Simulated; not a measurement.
**Zr: geometry relaxation (part 1 of 2)**

- system: Zr (slab, 16 atoms in the cell)
- method: DFT PBE+D3(BJ), scalar-relativistic, plane waves, PAW, no spin polarisation

The structure derives from an entry of the Crystallography Open Database. The input holds or restrains some coordinates. It belongs to a series of runs on one base structure; here: clean slab, lower planes held.

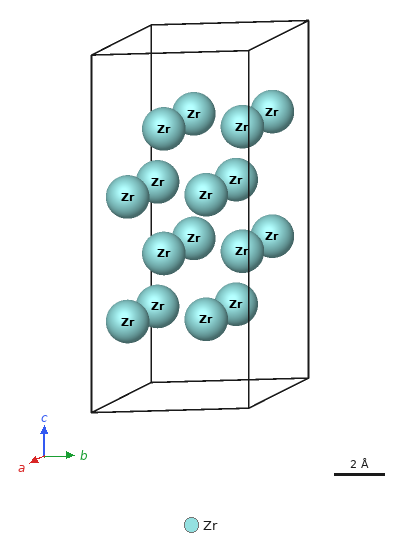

Figure 1. The structure as given in the input (spheres-only view of the cell of the calculation, with the vacuum cut short, seen slightly off an axis). An atom can appear more than once, as a periodic image.

Summary:

```json
{"quantity": "outcome", "value": "converged under the restraints of the input"}
{"quantity": "electrons treated", "value": "192"}
{"quantity": "free energy", "value": "−66940.6729 eV"}
{"quantity": "work function, top face", "value": "4.25 eV"}
{"quantity": "work function, bottom face", "value": "4.23 eV"}
{"quantity": "Fermi energy", "value": "4.005 eV"}
{"quantity": "gap on the k-point mesh", "value": "none (metallic)"}
{"quantity": "final volume", "value": "831.87 Å³"}
{"quantity": "work function (upper face)", "value": "4.25 eV"}
{"quantity": "largest force (length of the vector) at the end, held atoms and coordinates included", "value": "0.441 eV/Å"}
{"quantity": "hardware", "value": "4 threads of Intel Xeon (Sapphire Rapids), 16 GiB of memory available, shared host"}
{"quantity": "wall time", "value": "31 s (CPU time 100 s)"}
{"quantity": "peak memory", "value": "1.8 GiB"}
```

Remarks:

The program warns: the exchange-correlation potential is rough where the density is thin.

Input file:
```yaml
crystal:
  lattice:
    - [6.3710095762, 0.0, 0.0]
    - [-3.1855047881, 5.5174561408, 0.0]
    - [0.0, 0.0, 23.6651285392]
  atoms:
    - { symbol: Zr, position: [0.3333333333, 0.1666666667, 0.3380501393] }
    - { symbol: Zr, position: [0.3333333333, 0.6666666667, 0.3380501393] }
    - { symbol: Zr, position: [0.8333333333, 0.1666666667, 0.3380501393] }
    - { symbol: Zr, position: [0.8333333333, 0.6666666667, 0.3380501393] }
    - { symbol: Zr, position: [0.1666666667, 0.3333333333, 0.4460167131] }
    - { symbol: Zr, position: [0.1666666667, 0.8333333333, 0.4460167131] }
    - { symbol: Zr, position: [0.6666666667, 0.3333333333, 0.4460167131] }
    - { symbol: Zr, position: [0.6666666667, 0.8333333333, 0.4460167131] }
    - { symbol: Zr, position: [0.3333333333, 0.1666666667, 0.5539832869] }
    - { symbol: Zr, position: [0.3333333333, 0.6666666667, 0.5539832869] }
    - { symbol: Zr, position: [0.8333333333, 0.1666666667, 0.5539832869] }
    - { symbol: Zr, position: [0.8333333333, 0.6666666667, 0.5539832869] }
    - { symbol: Zr, position: [0.1666666667, 0.3333333333, 0.6619498607] }
    - { symbol: Zr, position: [0.1666666667, 0.8333333333, 0.6619498607] }
    - { symbol: Zr, position: [0.6666666667, 0.3333333333, 0.6619498607] }
    - { symbol: Zr, position: [0.6666666667, 0.8333333333, 0.6619498607] }
basis:
  ecutwfc: 420
kpoints:
  mp_grid: { grid: [4, 4, 1] }
hamiltonian:
  xc: pbe
  dispersion: d3bj
scf:
  occupations: { method: gaussian, width: 0.1 }
output:
  forces: true
  eigenvalues: true
  write_density: true
  write_potential: true
  elf: true
  volumetric_format: npy
relax:
  adjacent_minimum: "off"
  f_tol: 0.03
  max_steps: 70
  constraints: [{ sites: [0, 1, 2, 3, 4, 5, 6, 7] }]
efield:
  axis: 3
  dipole_correction: true
  ramp_width: 0.04
```

Command:
```bash
dft run input.yaml --threads 4 --pin off --max-ram 12288MiB --backend cpu --events-out ev --progress --plain --runs-dir out
```

Log:
```
Engine: dft, x86_64-unknown-linux-gnu
Pseudopotentials: kind: paw
Pseudopotential: Zr, paw, valence charge 12, recommended cutoff 420 eV (normal), Zr.paw
Functional definition: PBE
  parameter kappa = 0.804
  parameter beta = 0.06672455060314922
  exchange = pbe_x(kappa = kappa, mu = beta*pi^2/3)
  correlation = pbe_c(beta = beta)
Crystal: 16 atoms, lattice volume = 831.871 Å³
Basis set: ecut = 420 eV, 16315 PW (Γ), exchange–correlation on 90×90×320 points (8 copies of the dense FFT grid, shifted against one another)
Bands: 116, of which v1, the nominal top of the filled ones, is band 96 counted from 1 (95 counted from 0)
Symmetry: 24 space group operations
k-points: 4 of 16 (time reversal used)
Non-local potential: Zr, projectors of the file, l = 0: 3, l = 1: 2, l = 2: 2, l = 3: 2
PAW form: soft (Blöchl's): semilocal exchange-correlation on the pseudo side does not see the compensation charge
PAW one-centre angular grid: Zr, 590 points (default); XC on 64 Gauss nodes
Initial density: superposition of atomic densities (neutral atoms: chi_scale 0, normalization atom), corrected by the library's trained network
Initial wavefunctions: pseudopotential atomic-orbital guess
Functional: x = pbe(κ = 0.804, μ = 0.2195149727645171), c = pbe(β = 0.06672455060314922)
SCF iter   1: F=—  HF=-66940.631448 eV  |F-HF|=—  |Δ(HF+E_count)|=         —  Δρ=5.92e-3  dr2=3.52e0  ethr=1.77e-3  p=0.000 e·Å  D=6.82e-14 V/Å  ΔV_dip=-0.00 eV  dr2_dipole=2.61e-7  V_vac-E_F(+/−)=4.30/4.30 eV  ⟨swp⟩=8.8  Hψ=2212  notcnv=0
efield: sawtooth ramp at fractional position 0.9800 (placed from the atoms, in the widest stretch of the axis that holds none; the zero of the levels goes with the place), width 0.0400; the density the first Hamiltonian is built on has a dipole p = 0.000 e·Å; the dipole correction subtracts the counter field D = 6.82e-14 V/Å, which shifts the + side's vacuum level by -0.00 eV against the − side's; the planar-averaged density in the ramp window peaks in size at 4.4e-5 e/Å³
preconditioner: auto → LDOS  [metal: Δε(μ)=0.091 eV  Ē_g=2.310 eV  σ=0.100 eV  W_gap=0.45  n_scr=136 (ndim 8)  ℏωp=10.3 eV  f_vac=0.486  D(μ)=23.32/eV (n_scr^D=160)  β→1.0]
SCF iter   2: F=—  HF=-66940.558524 eV  |F-HF|=—  |Δ(HF+E_count)|=   7.29e-2  Δρ=2.40e-3  dr2=5.91e-1  ethr=1.77e-3  p=-0.000 e·Å  D=-2.10e-5 V/Å  ΔV_dip=0.00 eV  dr2_dipole=4.95e-9  V_vac-E_F(+/−)=4.24/4.24 eV  ⟨swp⟩=1.5  Hψ=551  notcnv=0  defer=4
SCF iter   3: F=—  HF=-66940.545382 eV  |F-HF|=—  |Δ(HF+E_count)|=   1.31e-2  Δρ=4.46e-4  dr2=4.85e-3  ethr=3.08e-4  p=-0.000 e·Å  D=-1.49e-5 V/Å  ΔV_dip=0.00 eV  dr2_dipole=1.11e-7  V_vac-E_F(+/−)=4.26/4.26 eV  ⟨swp⟩=1.8  Hψ=448  notcnv=0  defer=14
SCF iter   4: F=—  HF=-66940.546681 eV  |F-HF|=—  |Δ(HF+E_count)|=   1.30e-3  Δρ=1.56e-4  dr2=1.12e-3  ethr=2.52e-6  p=-0.000 e·Å  D=-7.00e-6 V/Å  ΔV_dip=0.00 eV  dr2_dipole=5.05e-8  V_vac-E_F(+/−)=4.26/4.26 eV  ⟨swp⟩=2.5  Hψ=619  notcnv=0  defer=6
SCF iter   5: F=—  HF=-66940.546689 eV  |F-HF|=—  |Δ(HF+E_count)|=   8.12e-6  Δρ=4.12e-5  dr2=2.30e-5  ethr=5.84e-7  p=-0.000 e·Å  D=-3.17e-6 V/Å  ΔV_dip=0.00 eV  dr2_dipole=1.69e-9  V_vac-E_F(+/−)=4.25/4.25 eV  ⟨swp⟩=2.0  Hψ=484  notcnv=0  defer=6
SCF iter   6: F=-66940.546683 eV  HF=-66940.546695 eV  |F-HF|=1.17e-5  |Δ(HF+E_count)|=   6.00e-6  Δρ=1.62e-5  dr2=1.43e-5  ethr=1.17e-8  p=-0.000 e·Å  D=-1.42e-6 V/Å  ΔV_dip=0.00 eV  dr2_dipole=2.04e-12  V_vac-E_F(+/−)=4.25/4.25 eV  ⟨swp⟩=23.5  Hψ=4668  notcnv=0
SCF 1 converged in 6 iterations: F = -66940.546683 eV  dr2 = 1.43e-5
  greatest PAW one-centre occupation: 0.996 electrons in one spin orbital (limit 2), on the Zr atom at site 15 (counted from 0), in its partial waves of l = 0
relax step   1: F+E_penalty+E_count = -66940.54668329 eV  Δ(F+E_penalty+E_count) = +0.000e0 eV  max|allowed force component| = 5.788e-1 eV/Å  Δτ_max = 0.0000 Å  (6 SCF iters, dr2 threshold 2.25e-5 eV, accepted)
Initial density: handed on by an earlier stage of this run
Initial wavefunctions: those handed on with the density
SCF iter   1: F=—  HF=-66941.021440 eV  |F-HF|=—  |Δ(HF+E_count)|=         —  Δρ=8.36e-3  dr2=8.90e0  ethr=3.10e-3  p=-0.000 e·Å  D=-1.44e-6 V/Å  ΔV_dip=0.00 eV  dr2_dipole=1.33e0  V_vac-E_F(+/−)=4.23/4.23 eV  ⟨swp⟩=3.8  Hψ=901  notcnv=1  defer=17
efield: sawtooth ramp at fractional position 0.9800 (handed on by an earlier solve), width 0.0400; the density the first Hamiltonian is built on has a dipole p = -0.000 e·Å; the dipole correction subtracts the counter field D = -1.44e-6 V/Å, which shifts the + side's vacuum level by +0.00 eV against the − side's; the planar-averaged density in the ramp window peaks in size at 7.3e-7 e/Å³
preconditioner: auto → LDOS  [metal: Δε(μ)=0.019 eV  Ē_g=2.354 eV  σ=0.100 eV  W_gap=0.11  n_scr=136 (ndim 8)  ℏωp=10.3 eV  f_vac=0.489  D(μ)=27.30/eV (n_scr^D=228)  β→1.0]
SCF iter   2: F=—  HF=-66940.667074 eV  |F-HF|=—  |Δ(HF+E_count)|=   3.54e-1  Δρ=4.38e-3  dr2=7.76e-1  ethr=3.10e-3  p=0.019 e·Å  D=4.06e-3 V/Å  ΔV_dip=-0.10 eV  dr2_dipole=1.72e-1  V_vac-E_F(+/−)=4.10/4.20 eV  ⟨swp⟩=2.0  Hψ=706  notcnv=0  defer=27
SCF iter   3: F=—  HF=-66940.620203 eV  |F-HF|=—  |Δ(HF+E_count)|=   4.69e-2  Δρ=2.59e-3  dr2=3.98e-1  ethr=4.04e-4  p=0.001 e·Å  D=1.40e-4 V/Å  ΔV_dip=-0.00 eV  dr2_dipole=7.73e-2  V_vac-E_F(+/−)=4.21/4.22 eV  ⟨swp⟩=2.2  Hψ=807  notcnv=0  defer=29
SCF iter   4: F=—  HF=-66940.582226 eV  |F-HF|=—  |Δ(HF+E_count)|=   3.80e-2  Δρ=5.16e-4  dr2=3.21e-2  ethr=2.07e-4  p=-0.001 e·Å  D=-2.14e-4 V/Å  ΔV_dip=0.01 eV  dr2_dipole=1.32e-2  V_vac-E_F(+/−)=4.21/4.20 eV  ⟨swp⟩=2.0  Hψ=546  notcnv=0  defer=29
SCF iter   5: F=—  HF=-66940.580778 eV  |F-HF|=—  |Δ(HF+E_count)|=   1.45e-3  Δρ=1.40e-4  dr2=7.93e-4  ethr=1.67e-5  p=-0.003 e·Å  D=-7.42e-4 V/Å  ΔV_dip=0.02 eV  dr2_dipole=5.00e-5  V_vac-E_F(+/−)=4.21/4.20 eV  ⟨swp⟩=1.8  Hψ=525  notcnv=0  defer=29
SCF iter   6: F=—  HF=-66940.580152 eV  |F-HF|=—  |Δ(HF+E_count)|=   6.25e-4  Δρ=3.51e-5  dr2=2.34e-5  ethr=4.13e-7  p=-0.004 e·Å  D=-7.87e-4 V/Å  ΔV_dip=0.02 eV  dr2_dipole=1.97e-8  V_vac-E_F(+/−)=4.22/4.20 eV  ⟨swp⟩=2.5  Hψ=754  notcnv=0  defer=29
SCF iter   7: F=-66940.580155 eV  HF=-66940.580157 eV  |F-HF|=2.66e-6  |Δ(HF+E_count)|=   4.94e-6  Δρ=1.22e-5  dr2=3.23e-6  ethr=1.09e-8  p=-0.004 e·Å  D=-8.08e-4 V/Å  ΔV_dip=0.02 eV  dr2_dipole=1.29e-6  V_vac-E_F(+/−)=4.22/4.20 eV  ⟨swp⟩=24.0  Hψ=4738  notcnv=0
SCF 2 converged in 7 iterations: F = -66940.580155 eV  dr2 = 3.23e-6
  Residual-converged pass: ⟨swp⟩=1.2  Hψ=551  notcnv=0  max |occ|·‖R‖ = 6.3e-9 eV (tolerance 1.0e-8 eV)  dr2=3.23e-6  dr2_onsite=1.11e-8  max |Δocc| = 7.0e-10
relax step   2: F+E_penalty+E_count = -66940.58015477 eV  Δ(F+E_penalty+E_count) = -3.347e-2 eV  max|allowed force component| = 5.738e-1 eV/Å  Δτ_max = 0.1474 Å  (7 SCF iters, dr2 threshold 2.09e-5 eV, accepted)
iter 1 solved again at ethr=1.29e-3 eV; its pass at ethr=3.10e-3 eV (dr2=2.47e0 eV) is discarded
SCF iter   1: F=—  HF=-66940.773311 eV  |F-HF|=—  |Δ(HF+E_count)|=         —  Δρ=3.96e-3  dr2=2.31e0  ethr=1.29e-3  p=-0.004 e·Å  D=-8.08e-4 V/Å  ΔV_dip=0.02 eV  dr2_dipole=5.94e-1  V_vac-E_F(+/−)=4.22/4.20 eV  ⟨swp⟩=1.0  Hψ=1308  notcnv=0  defer=25
efield: sawtooth ramp at fractional position 0.9800 (handed on by an earlier solve), width 0.0400; the density the first Hamiltonian is built on has a dipole p = -0.004 e·Å; the dipole correction subtracts the counter field D = -8.08e-4 V/Å, which shifts the + side's vacuum level by +0.02 eV against the − side's; the planar-averaged density in the ramp window peaks in size at 6.3e-7 e/Å³
preconditioner: auto → LDOS  [metal: Δε(μ)=0.068 eV  Ē_g=2.323 eV  σ=0.100 eV  W_gap=0.36  n_scr=136 (ndim 8)  ℏωp=10.3 eV  f_vac=0.486  D(μ)=25.77/eV (n_scr^D=190)  β→1.0]
SCF iter   2: F=—  HF=-66940.698412 eV  |F-HF|=—  |Δ(HF+E_count)|=   7.49e-2  Δρ=2.38e-3  dr2=2.32e-1  ethr=1.20e-3  p=-0.006 e·Å  D=-1.37e-3 V/Å  ΔV_dip=0.03 eV  dr2_dipole=4.66e-4  V_vac-E_F(+/−)=4.27/4.24 eV  ⟨swp⟩=2.2  Hψ=608  notcnv=0  defer=25
SCF iter   3: F=—  HF=-66940.676546 eV  |F-HF|=—  |Δ(HF+E_count)|=   2.19e-2  Δρ=8.51e-4  dr2=3.66e-2  ethr=1.21e-4  p=-0.002 e·Å  D=-3.71e-4 V/Å  ΔV_dip=0.01 eV  dr2_dipole=3.38e-3  V_vac-E_F(+/−)=4.23/4.22 eV  ⟨swp⟩=2.2  Hψ=715  notcnv=0  defer=25
SCF iter   4: F=—  HF=-66940.672730 eV  |F-HF|=—  |Δ(HF+E_count)|=   3.82e-3  Δρ=1.58e-4  dr2=1.50e-3  ethr=1.91e-5  p=-0.002 e·Å  D=-4.78e-4 V/Å  ΔV_dip=0.01 eV  dr2_dipole=2.54e-4  V_vac-E_F(+/−)=4.24/4.23 eV  ⟨swp⟩=2.0  Hψ=570  notcnv=0  defer=25
SCF iter   5: F=—  HF=-66940.672279 eV  |F-HF|=—  |Δ(HF+E_count)|=   4.51e-4  Δρ=5.19e-5  dr2=7.30e-5  ethr=7.79e-7  p=-0.003 e·Å  D=-5.47e-4 V/Å  ΔV_dip=0.01 eV  dr2_dipole=7.35e-6  V_vac-E_F(+/−)=4.24/4.23 eV  ⟨swp⟩=2.0  Hψ=678  notcnv=0  defer=27
SCF iter   6: F=-66940.672278 eV  HF=-66940.672282 eV  |F-HF|=3.78e-6  |Δ(HF+E_count)|=   2.93e-6  Δρ=1.48e-5  dr2=6.43e-6  ethr=1.07e-8  p=-0.003 e·Å  D=-5.85e-4 V/Å  ΔV_dip=0.01 eV  dr2_dipole=7.28e-7  V_vac-E_F(+/−)=4.24/4.23 eV  ⟨swp⟩=24.5  Hψ=5132  notcnv=0
SCF 3 converged in 6 iterations: F = -66940.672278 eV  dr2 = 6.43e-6
relax step   3: F+E_penalty+E_count = -66940.67227821 eV  Δ(F+E_penalty+E_count) = -9.212e-2 eV  max|allowed force component| = 3.679e-2 eV/Å  Δτ_max = 0.0687 Å  (6 SCF iters, dr2 threshold 2.06e-5 eV, accepted)
SCF iter   1: F=—  HF=-66940.673791 eV  |F-HF|=—  |Δ(HF+E_count)|=         —  Δρ=3.12e-4  dr2=8.50e-3  ethr=1.25e-4  p=-0.003 e·Å  D=-5.85e-4 V/Å  ΔV_dip=0.01 eV  dr2_dipole=1.44e-4  V_vac-E_F(+/−)=4.24/4.23 eV  ⟨swp⟩=1.8  Hψ=582  notcnv=0  defer=5
efield: sawtooth ramp at fractional position 0.9800 (handed on by an earlier solve), width 0.0400; the density the first Hamiltonian is built on has a dipole p = -0.003 e·Å; the dipole correction subtracts the counter field D = -5.85e-4 V/Å, which shifts the + side's vacuum level by +0.01 eV against the − side's; the planar-averaged density in the ramp window peaks in size at 5.9e-7 e/Å³
preconditioner: auto → LDOS  [metal: Δε(μ)=0.062 eV  Ē_g=2.325 eV  σ=0.100 eV  W_gap=0.33  n_scr=136 (ndim 8)  ℏωp=10.3 eV  f_vac=0.487  D(μ)=26.18/eV (n_scr^D=202)  β→1.0]
SCF iter   2: F=—  HF=-66940.673447 eV  |F-HF|=—  |Δ(HF+E_count)|=   3.44e-4  Δρ=1.88e-4  dr2=2.49e-3  ethr=4.43e-6  p=-0.002 e·Å  D=-4.50e-4 V/Å  ΔV_dip=0.01 eV  dr2_dipole=2.16e-4  V_vac-E_F(+/−)=4.24/4.23 eV  ⟨swp⟩=2.0  Hψ=656  notcnv=0  defer=5
SCF iter   3: F=—  HF=-66940.673340 eV  |F-HF|=—  |Δ(HF+E_count)|=   1.07e-4  Δρ=5.57e-5  dr2=1.31e-4  ethr=1.30e-6  p=-0.003 e·Å  D=-5.47e-4 V/Å  ΔV_dip=0.01 eV  dr2_dipole=2.19e-5  V_vac-E_F(+/−)=4.24/4.23 eV  ⟨swp⟩=2.0  Hψ=560  notcnv=0  defer=5
SCF iter   4: F=—  HF=-66940.673331 eV  |F-HF|=—  |Δ(HF+E_count)|=   9.34e-6  Δρ=1.78e-5  dr2=1.01e-5  ethr=6.84e-8  p=-0.003 e·Å  D=-5.64e-4 V/Å  ΔV_dip=0.01 eV  dr2_dipole=8.57e-7  V_vac-E_F(+/−)=4.24/4.23 eV  ⟨swp⟩=2.5  Hψ=756  notcnv=0  defer=5
SCF iter   5: F=—  HF=-66940.672920 eV  |F-HF|=—  |Δ(HF+E_count)|=   4.11e-4  Δρ=4.71e-6  dr2=9.55e-7  ethr=5.25e-9  p=-0.003 e·Å  D=-5.90e-4 V/Å  ΔV_dip=0.01 eV  dr2_dipole=5.58e-8  V_vac-E_F(+/−)=4.24/4.23 eV  ⟨swp⟩=2.8  Hψ=730  notcnv=0  defer=5
SCF iter   6: F=—  HF=-66940.672920 eV  |F-HF|=—  |Δ(HF+E_count)|=   1.32e-7  Δρ=1.76e-6  dr2=1.52e-7  ethr=5.21e-11  p=-0.003 e·Å  D=-6.13e-4 V/Å  ΔV_dip=0.01 eV  dr2_dipole=8.37e-10  V_vac-E_F(+/−)=4.24/4.23 eV  ⟨swp⟩=18.5  Hψ=3850  notcnv=0
SCF iter   7: F=-66940.672920 eV  HF=-66940.672920 eV  |F-HF|=1.56e-8  |Δ(HF+E_count)|=   4.18e-9  Δρ=8.47e-7  dr2=2.02e-8  ethr=5.21e-11  p=-0.003 e·Å  D=-6.35e-4 V/Å  ΔV_dip=0.02 eV  dr2_dipole=6.13e-9  V_vac-E_F(+/−)=4.24/4.23 eV  ⟨swp⟩=10.5  Hψ=3061  notcnv=0
SCF 4 converged in 7 iterations: F = -66940.672920 eV  dr2 = 2.02e-8
relax step   4: F+E_penalty+E_count = -66940.67291981 eV  Δ(F+E_penalty+E_count) = -6.416e-4 eV  max|allowed force component| = 3.886e-3 eV/Å  Δτ_max = 0.0076 Å  (7 SCF iters, accepted)
```

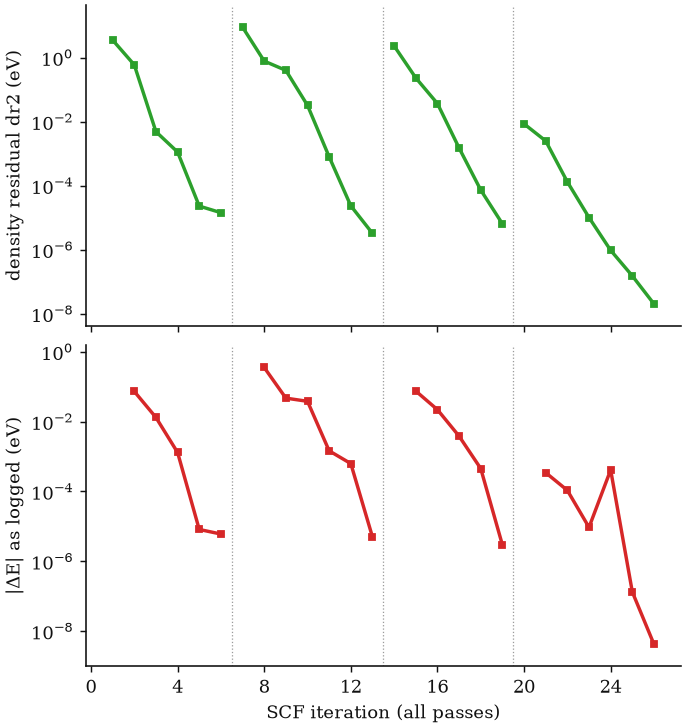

Figure 2. Convergence of the self-consistent field: density residual dr2 and size of the energy change against the SCF iteration. The dotted lines part the SCF passes of the relaxation: geometry steps, rejected trials and re-solves on a re-selected basis. The passes take 6, 7, 6 and 7 iterations.

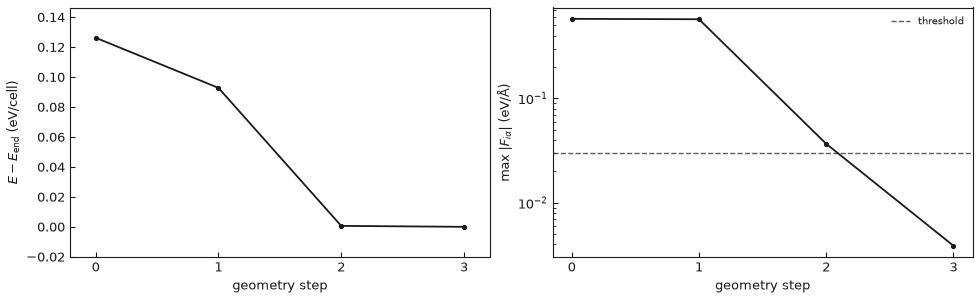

Figure 3. Progress of the restrained relaxation, step by step (the first geometry is step 0 here and step 1 in the log).

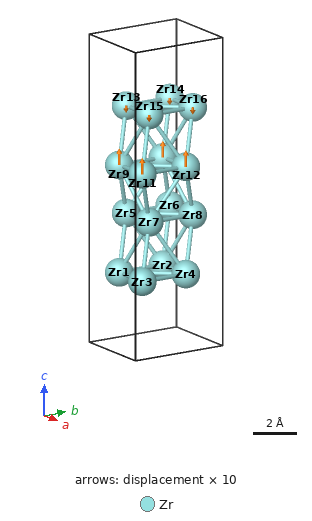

Figure 4. The starting structure with the displacements as orange arrows, magnified 10 times (ball-and-stick view of the cell of the calculation, with the vacuum cut short, seen slightly off an axis). The largest moves, 0.079 Å, are those of Zr9, Zr10, Zr11 and Zr12. The lattice vectors keep their values. Among the contacts that change: Zr10–Zr13 3.148 → 3.056 Å, Zr5–Zr10 3.148 → 3.213 Å. The energy falls by 0.126 eV per cell of the calculation in 3 geometry steps. The largest force component left free by the constraints goes from 0.58 to 0.0039 eV/Å. (Atoms are counted from 1 in the order of the input.)
